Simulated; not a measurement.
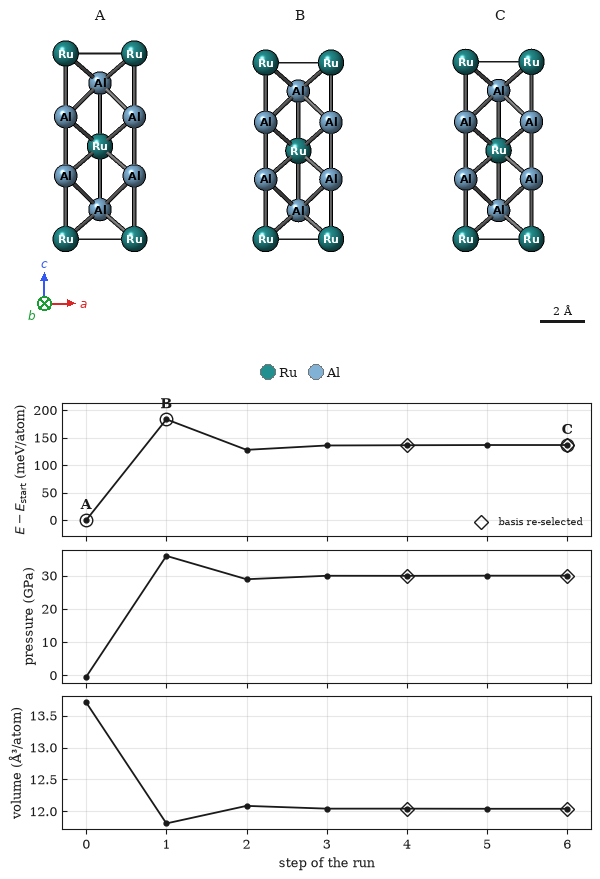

Frames of a relaxation of solid Al2Ru (set up in I4/mmm), marked on the history of the run. A ball-and-stick model of the conventional cell (2 times the calculation's cell), seen along the b axis. Lengths and directions refer to the drawn axes.

The run lets cell and atoms move.

The calculation used Kohn-Sham DFT of a periodic cell, PBEsol, built-in PAW.

Input file:
```yaml
crystal:
  lattice:
    - [-1.56042162, 1.56042162, 4.22180559]
    - [1.56042162, -1.56042162, 4.22180559]
    - [1.56042162, 1.56042162, -4.22180559]
  atoms:
    - { symbol: Ru, position: [0.0, 0.0, 0.0] }
    - { symbol: Al, position: [0.34079781, 0.34079781, 0.0] }
    - { symbol: Al, position: [0.65920219, 0.65920219, 0.0] }
hamiltonian:
  xc: pbesol
  pseudopotentials: { kind: paw }
kpoints:
  mp_grid: { grid: [12, 12, 12] }
scf:
  occupations: { method: fermi_dirac, width: 0.05 }
output:
  forces: true
  stress: true
  eigenvalues: true
relax:
  f_tol: 0.01
  max_steps: 40
  cell: { stress_tol: 0.05, p_target: 30.0 }
```

Launched with:
```bash
dft run input.yaml --threads 2 --pin off --max-ram 5632MiB --backend cpu --events-out ev --progress --plain --runs-dir out
```

What happens along the run?

The largest moves relative to the cell, 0.018 Å, are those of Al atoms. Ru stays in place. Cell: a = b 3.121 → 2.994 Å (−4.1 %), c 8.444 → 8.062 Å (−4.5 %). Volume −12.1 %. Near-neighbour distances that change, for instance: Al–Ru 2.878 → 2.729 Å, Al–Al 2.687 → 2.553 Å, Al–Ru 2.584 → 2.485 Å, Al–Al 2.688 → 2.603 Å. The space group stays I4/mmm (No. 139). After 4 accepted moves (6 points after the start) the energy has risen by 137 meV per atom. With the target pressure of 30 GPa, the enthalpy E + pV changes by −175 meV per atom. The largest force component goes from 0.048 to 0.00022 eV/Å. Pressure: −0.43 GPa at the start and 30.00 GPa at the end. At 2 points the geometry stayed and the basis and grid were re-selected for the new cell (energy shift of 0.4 meV per atom at most each time). From step 0 to 1: Al atoms move most (0.02 Å), volume −13.8 %, energy +183 meV per atom. From step 1 to 6: volume +1.9 %, energy −46.8 meV per atom.

The PBEsol cell relaxation behind this (3 atoms in its input) took 44 s on 2 threads of AMD EPYC (Zen 3), with a peak memory of 0.43 GiB. The host was shared, so the time is rough. The program was a development build.
